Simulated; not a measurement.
## Energy of La along a strain of the cell

System: La (P6₃/mmc, 2 atoms in the cell).
Method: Kohn-Sham DFT of a periodic cell, PBEsol, all-electron LAPW, scalar-relativistic, no spin polarisation.

The 5 runs differ only in the geometry, by a strain of the cell at fixed fractional positions. Against run 3, the strain is εxy = η. The structure derives from an entry of the Crystallography Open Database.

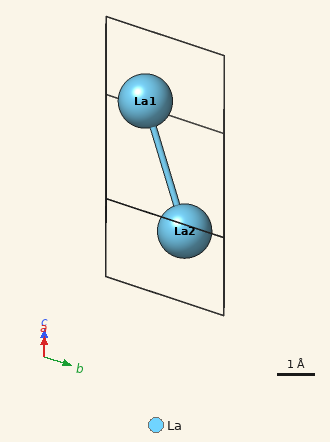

Figure 1. The structure of run 3 (ball-and-stick view of the cell of the calculation, seen at an oblique angle; atoms are numbered from 1 in the order of the input). An atom can appear more than once, as a periodic image.

## Input of run 3
```yaml
crystal:
  lattice:
    - [3.75, 0.0, 0.0]
    - [-1.875, 3.2475952642, 0.0]
    - [0.0, 0.0, 6.07]
  atoms:
    - { symbol: La, position: [0.6666666667, 0.3333333333, 0.75] }
    - { symbol: La, position: [0.3333333333, 0.6666666667, 0.25] }
kpoints:
  mp_grid: { grid: [8, 8, 5] }
scf:
  occupations: { method: fermi_dirac, width: 0.05 }
hamiltonian:
  xc: pbesol
  pseudopotentials: { kind: all_electron, lapw: { basis_error: 0.001 } }
output:
  forces: true
  stress: true
  eigenvalues: true
```

Command:
```bash
dft run input.yaml --threads 2 --pin off --max-ram 6144MiB --backend cpu --events-out ev --progress --plain --runs-dir out
```

Lattice vectors (Å) and fractional positions of run 3:
```
   3.750000    0.000000    0.000000
  -1.875000    3.247595    0.000000
   0.000000    0.000000    6.070000
La  0.666667  0.333333  0.750000
La  0.333333  0.666667  0.250000
```

Run 2 differs from it as follows:
```diff
-    - [3.75, 0.0, 0.0]
-    - [-1.875, 3.2475952642, 0.0]
+    - [3.75, -0.0375, 0.0]
+    - [-1.9074759526, 3.2663452642, 0.0]
```

## Results, with one run withheld

```tsv
run	strain parameter η (%)	free energy per atom, from the lowest run given (meV)	pressure (GPa)
1	−2.0000	2.99	−1.45
2	−1.0000	?	?
3	0.0000	0.00	−1.44
4	1.0000	0.76	−1.44
5	2.0000	2.99	−1.45
```

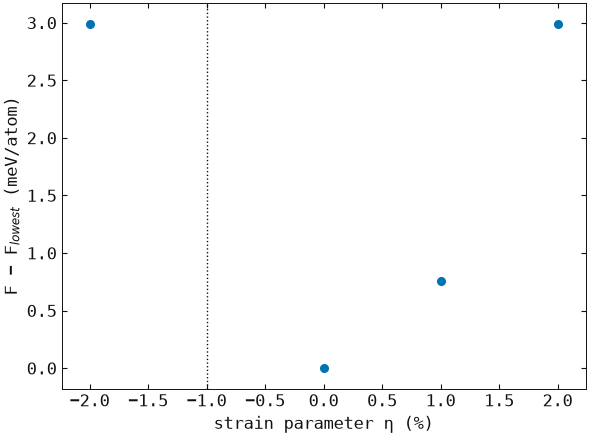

Figure 2. Free energy per atom of the runs given; the dotted line marks run 2.

Estimate the energy of run 2 from the others.

A quadratic polynomial in the coordinate, fitted to the 4 runs given, misses them by at most 0.01 meV per atom. With x = η − 0.2500, it reads F = 0.05233 + 0.37409 x + 0.74636 x² (meV per atom). At run 2 it gives 0.75 meV per atom, and the run itself gives 0.76. The fit has its minimum at η = −0.0006 %.

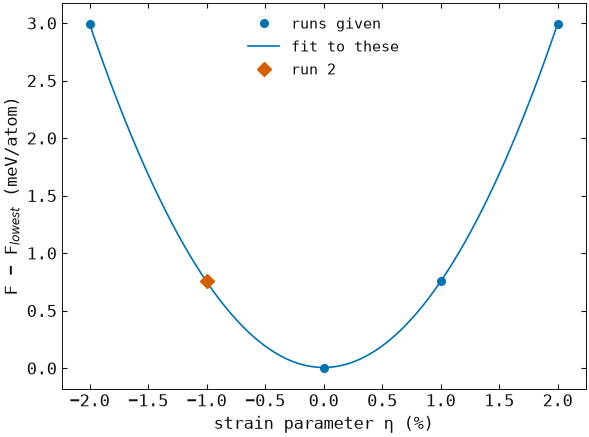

Figure 3. The fit and the withheld run.

## Output, shortened to warnings, some set-up lines, iterations and results (run 2)
```
Basis set: ecut = 121.09287831946062 eV, 233 PW (Γ), exchange–correlation at level 2
Symmetry: 4 space group operations
k-points: 102 of 320
Initial density: superposition of atomic densities (chi_scale 0.1, normalization cell)
[...]
SCF iter   1: F=—  HF=-462038.731648 eV  |F-HF|=—  |Δ(HF+E_count)|=         —  Δρ=4.47e-3  dr2=2.03e-2  ethr=3.77e-5  ⟨swp⟩=7.2  Hψ=23807  notcnv=0
SCF iter   2: F=—  HF=-462038.723096 eV  |F-HF|=—  |Δ(HF+E_count)|=   8.55e-3  Δρ=3.05e-3  dr2=1.00e-2  ethr=3.76e-5  ⟨swp⟩=2.8  Hψ=11638  notcnv=0  defer=2
SCF iter   3: F=—  HF=-462038.722443 eV  |F-HF|=—  |Δ(HF+E_count)|=   6.53e-4  Δρ=1.61e-3  dr2=2.91e-3  ethr=1.86e-5  ⟨swp⟩=2.0  Hψ=10993  notcnv=0
SCF iter   4: F=—  HF=-462038.722098 eV  |F-HF|=—  |Δ(HF+E_count)|=   3.45e-4  Δρ=5.50e-4  dr2=3.72e-4  ethr=5.39e-6  ⟨swp⟩=2.1  Hψ=11009  notcnv=0
SCF iter   5: F=—  HF=-462038.722066 eV  |F-HF|=—  |Δ(HF+E_count)|=   3.15e-5  Δρ=1.33e-4  dr2=2.28e-5  ethr=4.22e-8  ⟨swp⟩=2.0  Hψ=17902  notcnv=0
SCF iter   6: F=—  HF=-462038.722068 eV  |F-HF|=—  |Δ(HF+E_count)|=   1.44e-6  Δρ=6.12e-5  dr2=4.96e-6  ethr=4.22e-8  ⟨swp⟩=2.0  Hψ=10985  notcnv=0
SCF iter   7: F=—  HF=-462038.722068 eV  |F-HF|=—  |Δ(HF+E_count)|=   2.96e-7  Δρ=1.58e-5  dr2=3.73e-7  ethr=9.18e-9  ⟨swp⟩=2.0  Hψ=10985  notcnv=0
SCF iter   8: F=-462038.722068 eV  HF=-462038.722068 eV  |F-HF|=7.29e-8  |Δ(HF+E_count)|=   1.66e-7  Δρ=7.40e-6  dr2=5.68e-8  ethr=6.90e-10  ⟨swp⟩=2.2  Hψ=11002  notcnv=0
SCF 1 converged in 8 iterations: F = -462038.722068 eV  dr2 = 5.68e-8
the search or the solves at the SCF's close seem to have found levels that the self-consistency loop had missed (the run counts 1). By its estimate they hold under 1e-12 electrons; where the run keeps them, the occupations were computed again with them
SCF converged after 8 iterations
Free energy (F): -462038.722068 eV
Harris-Foulkes:  -462038.722068 eV  (|F-HF|=7.29e-8)
Internal energy: -462038.685144 eV  (E = F + TS)
E sigma→0 (E₀):  -462038.703606 eV
Entropy (-TS):   -0.036924 eV (-18.462 meV/atom)
Fermi energy:    13.974450 eV
--- Per-component energies (eV) ---
  E_band       = -3833.053876
  E_kinetic    = 493426.890677
  E_xc         = -10920.584540
  E_electrostatic = -944544.991281  (all electrons and nuclei)
  E_smearing   = -0.036924  (= −TS)
  E_closure    = 0.000000  (closes the sum)
  E_atoms      = -462028.185334  (free atoms, spherical and without spin; not in F)
  Σ components = -462038.722068   (vs F -462038.722068, Δ=0.00e0)
  Basis errors (estimates in eV, not in F): energy 1.8e-4 per atom: plane waves 1.6e-4 (8.0e-5 summed), levels above the bands 5.0e-17, relativity 2.2e-9, radial functions 2.0e-5, core shells 1.4e-7; eigenvalues (radial functions only) 7.2e-7; not estimated: angular momenta, meshes, grids; target …
--- Forces (eV/Å), atoms counted from 1 ---
  atom   1  La    -0.01333540     0.00028580    -0.00000000
  atom   2  La     0.01333540    -0.00028580     0.00000000
  max |Σ_I F_I| component: 0.00e0 eV/Å
--- Stress (GPa, compression-positive) ---
       -1.350228       0.340167       0.000000
        0.340167      -1.353907      -0.000000
        0.000000      -0.000000      -1.628331
  P = ⅓ Tr σ = -1.4442 GPa (-14.442 kbar)
```

Run times: 5 timed runs behind this (PBEsol single point; inputs of 2 atoms) needed 1.7 to 5 s of wall time each (median 4.9 s), on 2 threads of AMD EPYC 9R45 (Zen 5). The hosts were shared, so the times are rough. The program was a development build.
